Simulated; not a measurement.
**Run report: Ge$_{6}$Se$_{5}$, geometry relaxation (part 3 of 3)**

Continued. System: Ge$_{6}$Se$_{5}$ (slab, 22 atoms in the cell). Method: DFT PBEsol, scalar-relativistic, plane waves, PAW, no spin polarisation; cutoff 420 eV, 9×4×1 k-mesh, Gaussian smearing of 0.05 eV. The structure derives from an entry of the Crystallography Open Database. It belongs to a series of runs on one base structure; here: (0 0 1) slab, atoms relaxed.

### Trajectory as extended XYZ (Å, eV, eV/Å), 10 of the 14 frames kept, from step=1 to step=14
```
22
Lattice="3.8544 0.0000 0.0000 0.0000 10.7115 0.0000 0.0000 0.0000 26.8894" Properties=species:S:1:pos:R:3:forces:R:3 step=1 energy=-105282.53255
Ge    2.8908    1.2776    7.5000    0.0000  -0.2244   0.8662
Ge    2.8908    6.6333    8.7210    0.0000   0.3526   0.4266
Se    2.8908    9.1667    9.1509    0.0000  -0.2789  -0.3903
Se    0.9636    1.5448    9.2038    0.0000  -0.1020  -0.6300
Ge    0.9636    4.0781    9.6337    0.0000   0.4233  -0.0879
Ge    0.9636    9.4339   10.8547    0.0000   0.1772   0.0230
Se    0.9636    6.9005   11.2846    0.0000  -0.2050  -0.6325
Se    2.8908    3.8110   11.3375    0.0000   0.0909   0.1120
Ge    2.8908    1.2776   11.7673    0.0000  -0.1472   0.1403
Ge    2.8908    6.6333   12.9884    0.0000  -0.1513   0.2432
Se    2.8908    9.1667   13.4182    0.0000   0.0625   0.0045
Se    0.9636    1.5448   13.4711    0.0000  -0.0625  -0.0045
Ge    0.9636    4.0781   13.9010    0.0000   0.1513  -0.2432
Ge    0.9636    9.4339   15.1220    0.0000   0.1472  -0.1403
Se    0.9636    6.9005   15.5519    0.0000  -0.0909  -0.1120
Se    2.8908    3.8110   15.6048    0.0000   0.2050   0.6325
Ge    2.8908    1.2776   16.0347    0.0000  -0.1772  -0.0230
Ge    2.8908    6.6333   17.2557    0.0000  -0.4233   0.0879
Se    2.8908    9.1667   17.6856    0.0000   0.1020   0.6300
Se    0.9636    1.5448   17.7384    0.0000   0.2790   0.3903
Ge    0.9636    4.0781   18.1683    0.0000  -0.3526  -0.4266
Ge    0.9636    9.4339   19.3894    0.0000   0.2244  -0.8662
22
Lattice="3.8544 0.0000 0.0000 0.0000 10.7115 0.0000 0.0000 0.0000 26.8894" Properties=species:S:1:pos:R:3:forces:R:3 step=2 energy=-105283.09515
Ge    2.8908    1.1722    7.6635    0.0000  -0.4736  -0.0261
Ge    2.8908    6.6649    8.8158    0.0000  -0.0211   0.3318
Se    2.8908    9.1754    9.0732    0.0000   0.1571  -0.1988
Se    0.9636    1.5809    9.1975    0.0000   0.0342   0.2229
Ge    0.9636    4.1627    9.6291    0.0000   0.3842   0.1187
Ge    0.9636    9.4427   10.8048    0.0000   0.1353   0.0407
Se    0.9636    6.8636   11.1701    0.0000  -0.0624  -0.5040
Se    2.8908    3.8289   11.3539    0.0000   0.0695   0.0601
Ge    2.8908    1.2691   11.8069    0.0000  -0.1110   0.0118
Ge    2.8908    6.6094   12.9571    0.0000  -0.1814   0.1681
Se    2.8908    9.1610   13.3902    0.0000   0.0214  -0.1132
Se    0.9636    1.5505   13.4991    0.0000  -0.0214   0.1132
Ge    0.9636    4.1021   13.9322    0.0000   0.1814  -0.1681
Ge    0.9636    9.4424   15.0825    0.0000   0.1110  -0.0118
Se    0.9636    6.8826   15.5354    0.0000  -0.0695  -0.0601
Se    2.8908    3.8479   15.7193    0.0000   0.0624   0.5040
Ge    2.8908    1.2688   16.0846    0.0000  -0.1353  -0.0407
Ge    2.8908    6.5488   17.2602    0.0000  -0.3842  -0.1187
Se    2.8908    9.1305   17.6919    0.0000  -0.0342  -0.2230
Se    0.9636    1.5361   17.8162    0.0000  -0.1571   0.1988
Ge    0.9636    4.0466   18.0735    0.0000   0.0211  -0.3318
Ge    0.9636    9.5393   19.2258    0.0000   0.4736   0.0261
22
Lattice="3.8544 0.0000 0.0000 0.0000 10.7115 0.0000 0.0000 0.0000 26.8894" Properties=species:S:1:pos:R:3:forces:R:3 step=4 energy=-105283.87932
Ge    2.8908    0.8224    7.8320    0.0000   0.0869  -0.1790
Ge    2.8908    6.6587    9.0235    0.0000  -0.3363   0.0397
Se    2.8908    9.2480    9.0370    0.0000   0.1332   0.2591
Se    0.9636    1.6438    9.2614    0.0000  -0.0038   0.1699
Ge    0.9636    4.3500    9.7276    0.0000  -0.0158  -0.0117
Ge    0.9636    9.5604   10.8017    0.0000   0.1397  -0.0406
Se    0.9636    6.8782   10.9508    0.0000   0.0860  -0.1276
Se    2.8908    3.8905   11.4473    0.0000   0.0786   0.0670
Ge    2.8908    1.2577   11.8579    0.0000   0.0134   0.0031
Ge    2.8908    6.4993   12.9570    0.0000  -0.2100   0.1472
Se    2.8908    9.1183   13.3202    0.0000  -0.0127   0.0049
Se    0.9636    1.5932   13.5692    0.0000   0.0127  -0.0049
Ge    0.9636    4.2122   13.9324    0.0000   0.2100  -0.1472
Ge    0.9636    9.4538   15.0315    0.0000  -0.0134  -0.0031
Se    0.9636    6.8209   15.4420    0.0000  -0.0786  -0.0670
Se    2.8908    3.8333   15.9386    0.0000  -0.0860   0.1276
Ge    2.8908    1.1511   16.0877    0.0000  -0.1397   0.0406
Ge    2.8908    6.3615   17.1617    0.0000   0.0158   0.0117
Se    2.8908    9.0677   17.6280    0.0000   0.0038  -0.1699
Se    0.9636    1.4634   17.8524    0.0000  -0.1332  -0.2591
Ge    0.9636    4.0528   17.8658    0.0000   0.3363  -0.0397
Ge    0.9636    9.8891   19.0573    0.0000  -0.0869   0.1790
22
Lattice="3.8544 0.0000 0.0000 0.0000 10.7115 0.0000 0.0000 0.0000 26.8894" Properties=species:S:1:pos:R:3:forces:R:3 step=5 energy=-105283.96650
Ge    2.8908    0.8256    8.0081    0.0000   0.0262  -0.2490
Ge    2.8908    6.6258    9.1502    0.0000  -0.0617  -0.1042
Se    2.8908    9.2933    9.2224    0.0000   0.1226  -0.0202
Se    0.9636    1.6648    9.4378    0.0000   0.0956   0.0701
Ge    0.9636    4.4099    9.7727    0.0000   0.0086   0.0158
Ge    0.9636    9.6985   10.9391    0.0000  -0.0667   0.0108
Se    0.9636    6.9610   10.9576    0.0000  -0.1489  -0.0202
Se    2.8908    3.9673   11.5062    0.0000   0.0378  -0.1470
Ge    2.8908    1.3246   11.8842    0.0000   0.0006   0.0911
Ge    2.8908    6.3741   13.0219    0.0000  -0.3083   0.0109
Se    2.8908    9.0186   13.3131    0.0000   0.1883   0.0759
Se    0.9636    1.6928   13.5763    0.0000  -0.1883  -0.0759
Ge    0.9636    4.3374   13.8674    0.0000   0.3083  -0.0109
Ge    0.9636    9.3869   15.0051    0.0000  -0.0006  -0.0911
Se    0.9636    6.7442   15.3832    0.0000  -0.0378   0.1470
Se    2.8908    3.7505   15.9317    0.0000   0.1489   0.0202
Ge    2.8908    1.0130   15.9502    0.0000   0.0667  -0.0108
Ge    2.8908    6.3016   17.1167    0.0000  -0.0086  -0.0158
Se    2.8908    9.0467   17.4516    0.0000  -0.0956  -0.0701
Se    0.9636    1.4182   17.6670    0.0000  -0.1226   0.0202
Ge    0.9636    4.0857   17.7391    0.0000   0.0617   0.1042
Ge    0.9636    9.8859   18.8813    0.0000  -0.0262   0.2490
22
Lattice="3.8544 0.0000 0.0000 0.0000 10.7115 0.0000 0.0000 0.0000 26.8894" Properties=species:S:1:pos:R:3:forces:R:3 step=7 energy=-105284.30160
Ge    2.8908    0.8780    7.8372    0.0000   0.0701   0.1527
Ge    2.8908    6.6383    9.0335    0.0000   0.3191   0.0632
Se    2.8908    9.3902    9.1375    0.0000  -0.0787  -0.0816
Se    0.9636    1.6949    9.3314    0.0000  -0.0551  -0.1286
Ge    0.9636    4.4228    9.6251    0.0000  -0.1668   0.0397
Ge    0.9636    9.7132   10.8669    0.0000  -0.0517   0.0318
Se    0.9636    6.9378   10.7936    0.0000   0.1146  -0.1475
Se    2.8908    3.9821   11.3271    0.0000   0.0157  -0.1110
Ge    2.8908    1.3648   11.9300    0.0000  -0.1353   0.1538
Ge    2.8908    6.0612   13.0055    0.0000  -0.1615  -0.2814
Se    2.8908    8.9249   13.3203    0.0000   0.0265   0.0420
Se    0.9636    1.7866   13.5690    0.0000  -0.0265  -0.0420
Ge    0.9636    4.6503   13.8839    0.0000   0.1615   0.2814
Ge    0.9636    9.3467   14.9594    0.0000   0.1353  -0.1538
Se    0.9636    6.7293   15.5623    0.0000  -0.0157   0.1110
Se    2.8908    3.7737   16.0958    0.0000  -0.1146   0.1475
Ge    2.8908    0.9983   16.0224    0.0000   0.0517  -0.0318
Ge    2.8908    6.2887   17.2643    0.0000   0.1668  -0.0397
Se    2.8908    9.0166   17.5579    0.0000   0.0551   0.1286
Se    0.9636    1.3213   17.7518    0.0000   0.0787   0.0816
Ge    0.9636    4.0732   17.8559    0.0000  -0.3191  -0.0632
Ge    0.9636    9.8335   19.0521    0.0000  -0.0701  -0.1527
22
Lattice="3.8544 0.0000 0.0000 0.0000 10.7115 0.0000 0.0000 0.0000 26.8894" Properties=species:S:1:pos:R:3:forces:R:3 step=8 energy=-105284.48022
Ge    2.8908    0.9225    7.7863    0.0000   0.0556   0.0632
Ge    2.8908    6.7496    8.9575    0.0000   0.1574   0.0342
Se    2.8908    9.4465    9.1022    0.0000  -0.0303  -0.0476
Se    0.9636    1.6984    9.2829    0.0000  -0.0686  -0.0342
Ge    0.9636    4.3812    9.5627    0.0000  -0.0433  -0.1284
Ge    0.9636    9.7276   10.8472    0.0000  -0.0173   0.0369
Se    0.9636    6.9813   10.6737    0.0000   0.0819  -0.0601
Se    2.8908    3.9388   11.2237    0.0000  -0.0560   0.0988
Ge    2.8908    1.3201   11.9996    0.0000  -0.1394   0.0990
Ge    2.8908    5.8989   12.8967    0.0000   0.2053  -0.1708
Se    2.8908    8.8971   13.2954    0.0000   0.0139  -0.0249
Se    0.9636    1.8144   13.5940    0.0000  -0.0139   0.0249
Ge    0.9636    4.8125   13.9926    0.0000  -0.2053   0.1708
Ge    0.9636    9.3914   14.8897    0.0000   0.1394  -0.0990
Se    0.9636    6.7727   15.6656    0.0000   0.0560  -0.0988
Se    2.8908    3.7302   16.2157    0.0000  -0.0819   0.0601
Ge    2.8908    0.9838   16.0422    0.0000   0.0173  -0.0369
Ge    2.8908    6.3303   17.3266    0.0000   0.0433   0.1284
Se    2.8908    9.0131   17.6065    0.0000   0.0686   0.0342
Se    0.9636    1.2650   17.7871    0.0000   0.0303   0.0476
Ge    0.9636    3.9619   17.9319    0.0000  -0.1574  -0.0342
Ge    0.9636    9.7890   19.1031    0.0000  -0.0556  -0.0632
22
Lattice="3.8544 0.0000 0.0000 0.0000 10.7115 0.0000 0.0000 0.0000 26.8894" Properties=species:S:1:pos:R:3:forces:R:3 step=10 energy=-105284.56502
Ge    2.8908    1.0053    7.7510    0.0000  -0.0093   0.0253
Ge    2.8908    6.8834    8.8868    0.0000  -0.0216  -0.0111
Se    2.8908    9.5192    9.0788    0.0000  -0.0179   0.0434
Se    0.9636    1.6930    9.2728    0.0000   0.0794  -0.0543
Ge    0.9636    4.3251    9.5823    0.0000   0.0365   0.1379
Ge    0.9636    9.7536   10.8396    0.0000  -0.0173  -0.0807
Se    0.9636    7.0375   10.6042    0.0000  -0.0824   0.0191
Se    2.8908    3.8526   11.2782    0.0000   0.0706  -0.0927
Ge    2.8908    1.1046   12.1724    0.0000  -0.1308  -0.1078
Ge    2.8908    5.8529   12.8466    0.0000   0.0887  -0.1045
Se    2.8908    9.0424   13.1563    0.0000  -0.0895  -0.0213
Se    0.9636    1.6691   13.7331    0.0000   0.0895   0.0213
Ge    0.9636    4.8586   14.0427    0.0000  -0.0887   0.1045
Ge    0.9636    9.6069   14.7170    0.0000   0.1308   0.1078
Se    0.9636    6.8588   15.6111    0.0000  -0.0706   0.0927
Se    2.8908    3.6740   16.2852    0.0000   0.0824  -0.0191
Ge    2.8908    0.9579   16.0498    0.0000   0.0173   0.0807
Ge    2.8908    6.3864   17.3070    0.0000  -0.0366  -0.1379
Se    2.8908    9.0185   17.6166    0.0000  -0.0794   0.0543
Se    0.9636    1.1923   17.8106    0.0000   0.0179  -0.0434
Ge    0.9636    3.8280   18.0025    0.0000   0.0216   0.0111
Ge    0.9636    9.7062   19.1384    0.0000   0.0093  -0.0253
22
Lattice="3.8544 0.0000 0.0000 0.0000 10.7115 0.0000 0.0000 0.0000 26.8894" Properties=species:S:1:pos:R:3:forces:R:3 step=11 energy=-105284.58117
Ge    2.8908    1.0004    7.7755    0.0000   0.0274  -0.0937
Ge    2.8908    6.8640    8.8971    0.0000  -0.0821  -0.0643
Se    2.8908    9.4915    9.0702    0.0000   0.0101   0.0492
Se    0.9636    1.7270    9.2701    0.0000  -0.0904   0.0163
Ge    0.9636    4.3450    9.6422    0.0000   0.0384   0.0463
Ge    0.9636    9.7256   10.8162    0.0000  -0.0320   0.0011
Se    0.9636    7.0071   10.6244    0.0000   0.0562   0.0680
Se    2.8908    3.8554   11.3182    0.0000   0.0627  -0.0919
Ge    2.8908    1.0196   12.1034    0.0000  -0.0521   0.0825
Ge    2.8908    5.8934   12.8553    0.0000  -0.0963  -0.0565
Se    2.8908    9.0808   13.2197    0.0000  -0.0766  -0.0186
Se    0.9636    1.6307   13.6697    0.0000   0.0766   0.0186
Ge    0.9636    4.8181   14.0340    0.0000   0.0963   0.0565
Ge    0.9636    9.6919   14.7860    0.0000   0.0521  -0.0825
Se    0.9636    6.8561   15.5711    0.0000  -0.0627   0.0919
Se    2.8908    3.7044   16.2649    0.0000  -0.0562  -0.0680
Ge    2.8908    0.9859   16.0732    0.0000   0.0320  -0.0011
Ge    2.8908    6.3665   17.2472    0.0000  -0.0384  -0.0463
Se    2.8908    8.9845   17.6193    0.0000   0.0904  -0.0163
Se    0.9636    1.2200   17.8191    0.0000  -0.0101  -0.0492
Ge    0.9636    3.8475   17.9923    0.0000   0.0821   0.0643
Ge    0.9636    9.7111   19.1138    0.0000  -0.0274   0.0937
22
Lattice="3.8544 0.0000 0.0000 0.0000 10.7115 0.0000 0.0000 0.0000 26.8894" Properties=species:S:1:pos:R:3:forces:R:3 step=13 energy=-105284.59835 accepted=F
Ge    2.8908    0.9985    7.7394    0.0000  -0.0188   0.0250
Ge    2.8908    6.7940    8.9073    0.0000  -0.0216   0.0474
Se    2.8908    9.4520    9.0114    0.0000   0.0526   0.0248
Se    0.9636    1.6939    9.2575    0.0000   0.0016  -0.0400
Ge    0.9636    4.3269    9.6236    0.0000   0.0547  -0.0019
Ge    0.9636    9.6931   10.7502    0.0000   0.0010  -0.0192
Se    0.9636    7.0052   10.6585    0.0000  -0.0545  -0.1052
Se    2.8908    3.8431   11.2842    0.0000  -0.0379   0.0347
Ge    2.8908    0.9058   12.1297    0.0000  -0.0085  -0.0325
Ge    2.8908    5.8536   12.8226    0.0000   0.0048   0.0326
Se    2.8908    9.0761   13.2466    0.0000  -0.0187  -0.0576
Se    0.9636    1.6354   13.6434    0.0000   0.0192   0.0569
Ge    0.9636    4.8579   14.0667    0.0000  -0.0048  -0.0328
Ge    0.9636    9.8058   14.7603    0.0000   0.0076   0.0318
Se    0.9636    6.8684   15.6050    0.0000   0.0376  -0.0345
Se    2.8908    3.7062   16.2306    0.0000   0.0550   0.1056
Ge    2.8908    1.0184   16.1390    0.0000  -0.0007   0.0195
Ge    2.8908    6.3845   17.2656    0.0000  -0.0547   0.0018
Se    2.8908    9.0176   17.6316    0.0000  -0.0019   0.0403
Se    0.9636    1.2594   17.8778    0.0000  -0.0523  -0.0243
Ge    0.9636    3.9175   17.9818    0.0000   0.0215  -0.0476
Ge    0.9636    9.7129   19.1497    0.0000   0.0189  -0.0249
22
Lattice="3.8544 0.0000 0.0000 0.0000 10.7115 0.0000 0.0000 0.0000 26.8894" Properties=species:S:1:pos:R:3:forces:R:3 step=14 energy=-105284.60565
Ge    2.8908    0.9869    7.7289    0.0000  -0.0054  -0.0005
Ge    2.8908    6.8223    8.8781    0.0000  -0.0082   0.0009
Se    2.8908    9.4709    9.0429    0.0000   0.0079   0.0005
Se    0.9636    1.7015    9.2327    0.0000   0.0062  -0.0080
Ge    0.9636    4.3397    9.6234    0.0000  -0.0045   0.0093
Ge    0.9636    9.6990   10.7801    0.0000   0.0050  -0.0058
Se    0.9636    6.9985   10.6166    0.0000  -0.0092   0.0060
Se    2.8908    3.8389   11.2862    0.0000  -0.0076  -0.0013
Ge    2.8908    0.9454   12.1428    0.0000  -0.0019  -0.0003
Ge    2.8908    5.8530   12.8264    0.0000  -0.0032  -0.0036
Se    2.8908    9.0644   13.2089    0.0000   0.0103   0.0054
Se    0.9636    1.6470   13.6802    0.0000  -0.0105  -0.0051
Ge    0.9636    4.8585   14.0629    0.0000   0.0031   0.0037
Ge    0.9636    9.7660   14.7464    0.0000   0.0022   0.0005
Se    0.9636    6.8726   15.6032    0.0000   0.0077   0.0011
Se    2.8908    3.7130   16.2728    0.0000   0.0091  -0.0061
Ge    2.8908    1.0125   16.1093    0.0000  -0.0050   0.0057
Ge    2.8908    6.3718   17.2660    0.0000   0.0044  -0.0093
Se    2.8908    9.0099   17.6567    0.0000  -0.0061   0.0080
Se    0.9636    1.2406   17.8465    0.0000  -0.0080  -0.0008
Ge    0.9636    3.8892   18.0113    0.0000   0.0083  -0.0009
Ge    0.9636    9.7246   19.1605    0.0000   0.0053   0.0005
```

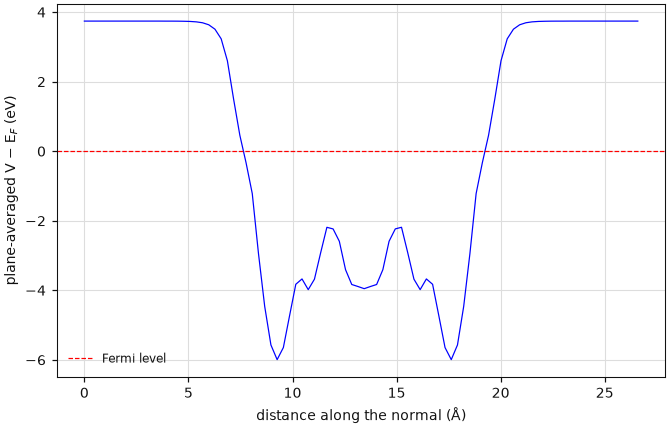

Figure 1. Plane average of the electrostatic potential energy of an electron across the cell, from the Fermi level. The vacuum level lies 3.74 eV above the Fermi level.

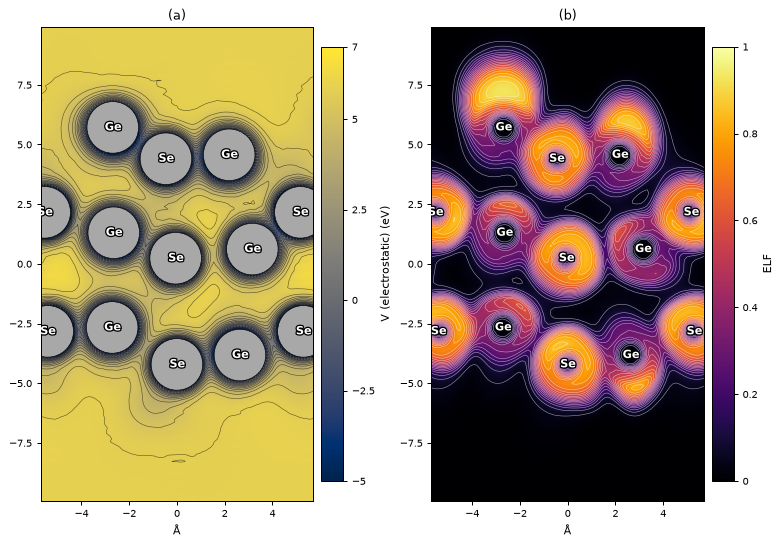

Figure 2. (a) electrostatic potential energy of an electron; (b) electron localisation function on the (100) plane of the calculation cell, a cut from vacuum to vacuum. Grey discs, where drawn, cover atomic cores. Ge–Se (2.54 Å): the ELF is about 0.65 at the midpoint. Ge–Se (2.59 Å): the ELF is about 0.65 at the midpoint. Ge–Se (2.67 Å): the ELF is about 0.60 at the midpoint. Ge–Se (2.71 Å): the ELF is about 0.60 at the midpoint. Ge–Se (2.80 Å): the ELF peaks at about 0.80 in the valence shell of Se, 0.8 Å from its nucleus, and drops to about 0.35 between the two atoms. The fields are those of the smooth PAW valence density.

The run was set up as follows.

### Input
```yaml
crystal:
  lattice:
    - [3.8543821091, 0.0, 0.0]
    - [0.0, 10.7114879443, 0.0]
    - [0.0, 0.0, 26.8893566553]
  atoms:
    - { symbol: Ge, position: [0.75, 0.1192736146, 0.2789207677] }
    - { symbol: Ge, position: [0.75, 0.6192736146, 0.3243301582] }
    - { symbol: Se, position: [0.75, 0.8557849363, 0.340317191] }
    - { symbol: Se, position: [0.25, 0.1442150637, 0.3422835497] }
    - { symbol: Ge, position: [0.25, 0.3807263854, 0.3582705825] }
    - { symbol: Ge, position: [0.25, 0.8807263854, 0.403679973] }
    - { symbol: Se, position: [0.25, 0.6442150637, 0.4196670058] }
    - { symbol: Se, position: [0.75, 0.3557849363, 0.4216333645] }
    - { symbol: Ge, position: [0.75, 0.1192736146, 0.4376203973] }
    - { symbol: Ge, position: [0.75, 0.6192736146, 0.4830297879] }
    - { symbol: Se, position: [0.75, 0.8557849363, 0.4990168206] }
    - { symbol: Se, position: [0.25, 0.1442150637, 0.5009831794] }
    - { symbol: Ge, position: [0.25, 0.3807263854, 0.5169702121] }
    - { symbol: Ge, position: [0.25, 0.8807263854, 0.5623796027] }
    - { symbol: Se, position: [0.25, 0.6442150637, 0.5783666355] }
    - { symbol: Se, position: [0.75, 0.3557849363, 0.5803329942] }
    - { symbol: Ge, position: [0.75, 0.1192736146, 0.596320027] }
    - { symbol: Ge, position: [0.75, 0.6192736146, 0.6417294175] }
    - { symbol: Se, position: [0.75, 0.8557849363, 0.6577164503] }
    - { symbol: Se, position: [0.25, 0.1442150637, 0.659682809] }
    - { symbol: Ge, position: [0.25, 0.3807263854, 0.6756698418] }
    - { symbol: Ge, position: [0.25, 0.8807263854, 0.7210792323] }
basis:
  ecutwfc: 420
kpoints:
  mp_grid: { grid: [9, 4, 1] }
hamiltonian:
  xc: pbesol
scf:
  occupations: { method: gaussian, width: 0.05 }
output:
  forces: true
  eigenvalues: true
  write_density: true
  write_potential: true
  elf: true
  volumetric_format: npy
relax:
  adjacent_minimum: "off"
  f_tol: 0.02
  max_steps: 60
efield:
  axis: 3
  dipole_correction: true
  ramp_width: 0.04
```

Command:
```bash
dft run input.yaml --threads 2 --pin off --max-ram 5120MiB --backend cpu --events-out ev --progress --plain --runs-dir out
```

### Results in brief

| quantity | value |
| --- | --- |
| outcome | converged |
| electrons treated | 328 |
| free energy | −105284.6057 eV |
| work function, top face | 3.74 eV |
| work function, bottom face | 3.74 eV |
| Fermi energy | 2.145 eV |
| gap on the k-point mesh | none (metallic) |
| final volume | 1110.16 Å³ |
| work function (upper face) | 3.74 eV |
| largest force (length of the vector) at the end | 0.012 eV/Å |
| hardware | 2 threads of Intel Xeon (Granite Rapids), 32 GiB of memory available, shared host |
| wall time | 31 min (CPU time 63 min) |
| peak memory | 3.7 GiB |

### Notes

The program warns: the exchange-correlation potential is rough where the density is thin.
